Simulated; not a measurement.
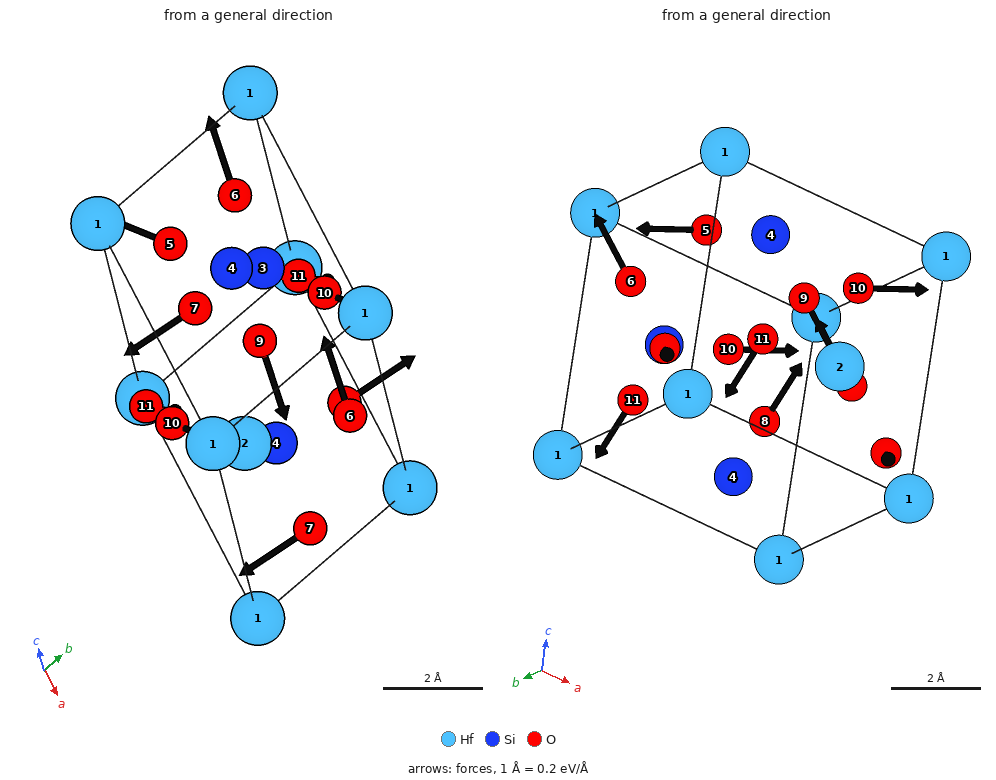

Spheres-only drawing of the structure, looking from two general directions. The simulation cell is drawn as a box. The arrows are the computed forces on the atoms.

System: HfSiO4. Calculation details: DFT, PBE, plane waves, PAW; a cutoff energy of 420 eV, the zone sampled with 6×6×6 points, Fermi-Dirac smearing of 0.02 eV, no spin polarisation.

> Is the structure at a minimum of the energy?

No. The atoms still feel forces of up to about 0.29 eV/Å, far above a usual threshold of 0.01 to 0.03 eV/Å.

The cell started as a structure listed in the Materials Project. The cell was then strained or its atoms displaced on purpose. The program was used for an electronic-structure calculation on it.

Timing: the PBE single point behind this (12 atoms in its input) took 13 s of wall time on one NVIDIA H100 GPU, with 2 threads of AMD EPYC 7R13 (Zen 3). The host was shared, and the program was a development build.
